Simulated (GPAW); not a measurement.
# Nb (Fm-3m) in GPAW: reference runs, part 2 of 2

GPAW 26.7.0.

### Step 4. Equation of state, PBEsol

Contents of run.py:

```python
from ase import Atoms
from ase.eos import EquationOfState
from ase.io import Trajectory
from ase.units import GPa
from gpaw import GPAW, PW, setup_paths

setup_paths.insert(0, '.')

atoms = Atoms(['Nb'],
              cell=[[0.0, 2.115, 2.115],
                    [2.115, 0.0, 2.115],
                    [2.115, 2.115, 0.0]],
              scaled_positions=[[0.0, 0.0, 0.0]],
              pbc=True)

traj = Trajectory('eos.traj', 'w')
volumes, energies = [], []
for x in [0.94, 0.96, 0.98, 1.0, 1.02, 1.04, 1.06]:
    a = atoms.copy()
    a.set_cell(atoms.cell * x**(1 / 3), scale_atoms=True)
    calc = GPAW(mode=PW(600),
                xc='PBEsol',
                kpts={'size': (11, 11, 11), 'gamma': True},
                occupations={'name': 'fermi-dirac', 'width': 0.05},
                nbands=15,
                convergence={'density': 1e-05, 'energy': 1e-05},
                maxiter=150,
                txt=f'eos-{x:.2f}.txt')
    a.calc = calc
    energies.append(a.get_potential_energy(force_consistent=True))
    volumes.append(a.get_volume())
    p = -a.get_stress()[:3].mean() / GPa
    calc.write(f'eos-{x:.2f}.gpw')
    traj.write(a)
    print(f'{x:.2f} {volumes[-1]:10.4f} A^3 {energies[-1]:14.6f} eV {p:9.3f} GPa', flush=True)

v0, e0, B = EquationOfState(volumes, energies, eos='birchmurnaghan').fit()
print(f'V0 = {v0:.4f} A^3, E0 = {e0:.6f} eV, B0 = {B / GPa:.2f} GPa')
```

Potentials or basis: PAW data sets generated in the run's folder for this functional, pw.

Command:

```
> gpaw-setup -f PBEsol Nb
> OMP_NUM_THREADS=1 python run.py
```

Output:

```text
__  _  _
 | _ |_)|_||  |
 |__||  | ||/\| - 26.7.0

Input parameters:
  mode=PW(ecut=600.0),
  convergence={'density': 1e-05, 'energy': 1e-05},
  kpts=MonkhorstPack(size=(11, 11, 11), gamma=True),
  maxiter=150,
  nbands=15,
  occupations=Occupations(name='fermi-dirac', width=0.05),
  xc=XC(name='PBEsol')

Diagonalizing LCAO Hamiltonian
Converting LCAO to pw mode

       Nb

Atoms  # Å, Bohr magnetons
|   | symbol |        x |        y |        z |    initial magnetic moments |
|---|--------|----------|----------|----------|-----------------------------|
| 0 |     Nb | 0.000000 | 0.000000 | 0.000000 | ( 0.0000,  0.0000,  0.0000) |

Unit cell  # Å
| periodic |        x |        y |        z |  lengths |    angles |
|----------|----------|----------|----------|----------|-----------|
|      yes | 0.000000 | 2.071825 | 2.071825 | 2.930002 | 60.000000 |
|      yes | 2.071825 | 0.000000 | 2.071825 | 2.930002 | 60.000000 |
|      yes | 2.071825 | 2.071825 | 0.000000 | 2.930002 | 60.000000 |

Number of symmetries: 48
Symmetry operations  # r_c * U_cc + t_c -> r_c
|    | kind |            matrix            |
|----|------|------------------------------|
|  0 |  σ   |  1, 0, 0,  1, 0,-1,  1,-1, 0 |
|  1 |  C2  |  1, 0, 0,  1,-1, 0,  1, 0,-1 |
|  2 |  E   |  1, 0, 0,  0, 1, 0,  0, 0, 1 |
|  3 |  σ   |  1, 0, 0,  0, 0, 1,  0, 1, 0 |
|  4 |  C4  |  1, 0,-1,  1, 0, 0,  1,-1, 0 |
|  5 |  S6  |  1, 0,-1,  1,-1, 0,  1, 0, 0 |
|  6 |  σ   |  1, 0,-1,  0, 1,-1,  0, 0,-1 |
|  7 |  C3  |  1, 0,-1,  0, 0,-1,  0, 1,-1 |
|  8 |  S6  |  1,-1, 0,  1, 0, 0,  1, 0,-1 |
|  9 |  C4  |  1,-1, 0,  1, 0,-1,  1, 0, 0 |
| 10 |  C3  |  1,-1, 0,  0,-1, 1,  0,-1, 0 |
| 11 |  σ   |  1,-1, 0,  0,-1, 0,  0,-1, 1 |
| 12 |  σ   |  0, 1, 0,  1, 0, 0,  0, 0, 1 |
| 13 |  C4  |  0, 1, 0,  0, 1,-1, -1, 1, 0 |
| 14 |  C3  |  0, 1, 0,  0, 0, 1,  1, 0, 0 |
| 15 |  S6  |  0, 1, 0, -1, 1, 0,  0, 1,-1 |
| 16 |  C2  |  0, 1,-1,  1, 0,-1,  0, 0,-1 |
| 17 |  σ   |  0, 1,-1,  0, 1, 0, -1, 1, 0 |
| 18 |  S4  |  0, 1,-1,  0, 0,-1,  1, 0,-1 |
| 19 |  C4  |  0, 1,-1, -1, 1, 0,  0, 1, 0 |
| 20 |  C3  |  0, 0, 1,  1, 0, 0,  0, 1, 0 |
| 21 |  σ   |  0, 0, 1,  0, 1, 0,  1, 0, 0 |
| 22 |  S6  |  0, 0, 1,  0,-1, 1, -1, 0, 1 |
| 23 |  C4  |  0, 0, 1, -1, 0, 1,  0,-1, 1 |
| 24 |  S4  |  0, 0,-1,  1, 0,-1,  0, 1,-1 |
| 25 |  C3  |  0, 0,-1,  0, 1,-1,  1, 0,-1 |
| 26 |  C2  |  0, 0,-1,  0,-1, 0, -1, 0, 0 |
| 27 |  S6  |  0, 0,-1, -1, 0, 0,  0,-1, 0 |
| 28 |  S4  |  0,-1, 1,  1,-1, 0,  0,-1, 0 |
| 29 |  C4  |  0,-1, 1,  0, 0, 1, -1, 0, 1 |
| 30 |  C2  |  0,-1, 1,  0,-1, 0,  1,-1, 0 |
| 31 |  σ   |  0,-1, 1, -1, 0, 1,  0, 0, 1 |
| 32 |  C3  |  0,-1, 0,  1,-1, 0,  0,-1, 1 |
| 33 |  S6  |  0,-1, 0,  0, 0,-1, -1, 0, 0 |
| 34 |  S4  |  0,-1, 0,  0,-1, 1,  1,-1, 0 |
| 35 |  C2  |  0,-1, 0, -1, 0, 0,  0, 0,-1 |
| 36 |  C2  | -1, 1, 0,  0, 1, 0,  0, 1,-1 |
| 37 |  S6  | -1, 1, 0,  0, 1,-1,  0, 1, 0 |
| 38 |  S4  | -1, 1, 0, -1, 0, 1, -1, 0, 0 |
| 39 |  C3  | -1, 1, 0, -1, 0, 0, -1, 0, 1 |
| 40 |  S6  | -1, 0, 1,  0, 0, 1,  0,-1, 1 |
| 41 |  C2  | -1, 0, 1,  0,-1, 1,  0, 0, 1 |
| 42 |  C3  | -1, 0, 1, -1, 1, 0, -1, 0, 0 |
| 43 |  S4  | -1, 0, 1, -1, 0, 0, -1, 1, 0 |
| 44 |  C2  | -1, 0, 0,  0, 0,-1,  0,-1, 0 |
| 45 |  i   | -1, 0, 0,  0,-1, 0,  0, 0,-1 |
| 46 |  σ   | -1, 0, 0, -1, 1, 0, -1, 0, 1 |
| 47 |  C2  | -1, 0, 0, -1, 0, 1, -1, 1, 0 |

BZ-sampling:
  Number of BZ points: 1331
  Number of IBZ points: 56

  Monkhorst-Pack size: [11, 11, 11]
  Monkhorst-Pack shift: [0, 0, 0]

K-points  # in reciprocal-cell coordinates
|     |                                coordinates |     weight |
|-----|--------------------------------------------|------------|
|   0 | (  0.00000000,   0.00000000,   0.00000000) | 0.00075131 |
|   1 | (  0.09090909,   0.09090909,   0.00000000) | 0.00450789 |
|   2 | (  0.09090909,   0.09090909,   0.09090909) | 0.00601052 |
|   3 | (  0.18181818,   0.09090909,   0.09090909) | 0.00901578 |
|   4 | (  0.18181818,   0.18181818,   0.00000000) | 0.00450789 |
|   5 | (  0.18181818,   0.18181818,   0.09090909) | 0.01803156 |
|   6 | (  0.18181818,   0.18181818,   0.18181818) | 0.00601052 |
|   7 | (  0.27272727,   0.18181818,   0.09090909) | 0.01803156 |
|   8 | (  0.27272727,   0.18181818,   0.18181818) | 0.01803156 |
|   9 | (  0.27272727,   0.27272727,   0.00000000) | 0.00450789 |
| ... |                                            |            |
|  55 | (  0.45454545,   0.45454545,   0.45454545) | 0.00601052 |

Plane wave coefficients: 609
Cutoff: 600.0 eV

Spin-components: 1 (collinear spins)
Bands:           15
Projectors:      6
Spin-degeneracy: 2
Datatype:        complex128

Parallelization:
  kpt:    1
  domain: 1
  band:   1

Density:
  Valence electrons: 13.0
  Components: 1
  Grid points: [18 18 18]
  Charge: 0.0  # |e|

Potential:
  Grid points: [18 18 18]

species:
  Nb:
    name:    Niobium
    Z:       41.0
    valence: 13
    core:    28
    charge:  0.0  # [|e|]
    compensation charges:
      type: gauss
      rc: 0.40  # [Å]
      lmax: 2
    cutoffs:
      filter: 2.35  # [Å]
      core: 1.51  # [Å]
    projectors
    | kind |    occ | energy [eV] | rcut [Å] |
    |------|--------|-------------|----------|
    |   4s |  2.000 |     -58.318 |    1.323 |
    |   5s |  1.000 |      -4.011 |    1.323 |
    |   4p |  6.000 |     -34.497 |    1.323 |
    |   5p |  0.000 |      -1.086 |    1.323 |
    |   4d |  4.000 |      -3.056 |    1.244 |
    |    d |        |      24.155 |    1.244 |

    Using partial waves for Nb as LCAO basis

Reference energy: -103848.611998  # eV

eigensolver:
  PPCG
  Converge bands: occupied
  niter=2

density mixing:
  MSR1-Mixer
  Pratt-step length: 0.05
  Maximum mixing coefficient: 0.75
  Old densities: 10
  SVD Regularization: 0.005
  Good broyden scale: 1.0
  Trust region scale: 1.0
  Backstep threshold: 4.0
  History deletion threshold: 6.0
  Fourier metric: weight=20.0, sigma=0.015

occupation numbers:
  Fermi-Dirac:
    width: 0.0500  # eV

poisson solver:
  ecut: 4800.0  # eV

xc functional:
  name: PBEsol with 2 nearest neighbor stencil

convergence criteria:
- Maximum integral of absolute [dens]ity change: 1e-05 electrons / valence electron
- Maximum [total energy] change in last 3 cyles: 1e-05 eV / valence electron
- Maximum integral of absolute [eigenst]ate change: 4e-08 eV^2 / valence electron
maximum number of iterations: 150

SCF iterations
|iter     | |      energy | eigst |  dens |
|---------|-|-------------|-------|-------|
|iter:   1| |  -11.384623 | +0.06 |       |
|iter:   2| |  -11.276460 | -2.60 | -1.01 |
|iter:   3| |  -10.744729 | -1.56 | -1.05 |
|iter:   4| |  -10.741131 | -3.19 | -1.80 |
|iter:   5| |  -10.741008 | -4.22 | -2.18 |
|iter:   6| |  -10.741010c| -6.38 | -3.65 |
|iter:   7| |  -10.741011c| -7.87c| -4.07 |
|iter:   8| |  -10.741011c| -9.08c| -5.64c|

Converged in 8 steps
Energy contributions relative to reference atoms: (reference = -103848.611998)

Energy contributions:
  Kinetic:          -0.033969
  Coulomb:          -4.038208
  Zero:             -0.062318
  External:          0.000000
  Xc:               -6.600861
  Entropy:          -0.011311
  Spinorbit:         0.000000
  ----------------------------
  Free energy:     -10.746666
  Extrapolated:    -10.741011

dipole moment: (-15.191340, -15.191340, -15.191340)  # |e|*Ang

Fermi level: 11.782
Eigenvalues  # (at kpt = [0.000, 0.000, 0.000])
| band index |      eig [eV] | occ [0-2] |
|------------|---------------|-----------|
|          0 |       -42.858 |     2.000 |
|          1 |       -18.210 |     2.000 |
|          2 |       -18.210 |     2.000 |
|          3 |       -18.210 |     2.000 |
|          4 |         5.446 |     2.000 |
|          5 |        11.841 |     0.467 |
|          6 |        11.841 |     0.467 |
|          7 |        11.841 |     0.467 |
|          8 |        14.625 |     0.000 |
|          9 |        14.625 |     0.000 |
|         10 |        23.828 |     0.000 |
|         11 |        28.913 |     0.000 |
|         12 |        28.913 |     0.000 |
|        ... |               |           |
|         14 |        33.271 |     0.000 |

No gap
No difference between direct/indirect transitions

Stress tensor  # eV/Ang^3
|         x |         y |         z |
|-----------|-----------|-----------|
| -0.013681 | -0.000000 |  0.000000 |
| -0.000000 | -0.013681 |  0.000000 |
|  0.000000 |  0.000000 | -0.013681 |

# Writing to eos-0.94.gpw (mode='')
```

It took 66 s on 1 thread of Arm Neoverse V2, shared host; peak memory 0.19 GiB.

Results:

| Property | Result |
| --- | --- |
| Equilibrium volume | 18.01 Å³/atom |
| Bulk modulus | 177 GPa |
| Pressure derivative of the bulk modulus | 4.0 |

Energy against volume, from the lowest point:
| volume (Å³/atom) | energy (meV/atom) |
| --- | --- |
| 17.786 | 0.81 |
| 18.165 | 0.00 |
| 18.543 | 7.61 |
| 18.922 | 22.83 |
| 19.300 | 44.89 |
| 19.679 | 73.11 |
| 20.057 | 106.88 |

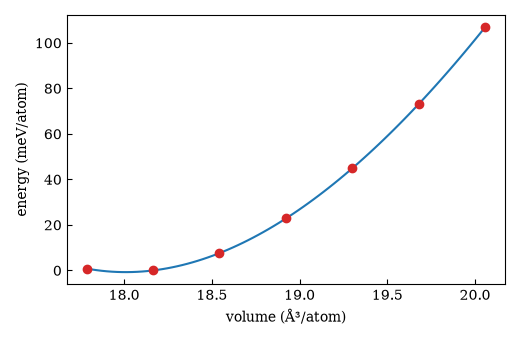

Energy against volume with the fitted curve.

Zero-point motion and thermal expansion aren't in these numbers.

### Step 5. Summary

| task | cell | gap on the mesh (eV) | pressure (GPa) |
| --- | --- | --- | --- |
| single point | as given | none | -8.0 |
| single point | cell strained at random at fixed volume | none | -8.3 |
| equation of state | as given | - | - |

Alike in all rows: level PBEsol; potentials or basis PAW data sets generated in the run's folder for this functional, pw; no spin polarisation; k mesh 11 × 11 × 11; cutoff (eV) 600; smearing fermi-dirac 0.05 eV.

Total energies depend on the potentials used, so only differences within one code and one set of settings carry meaning.
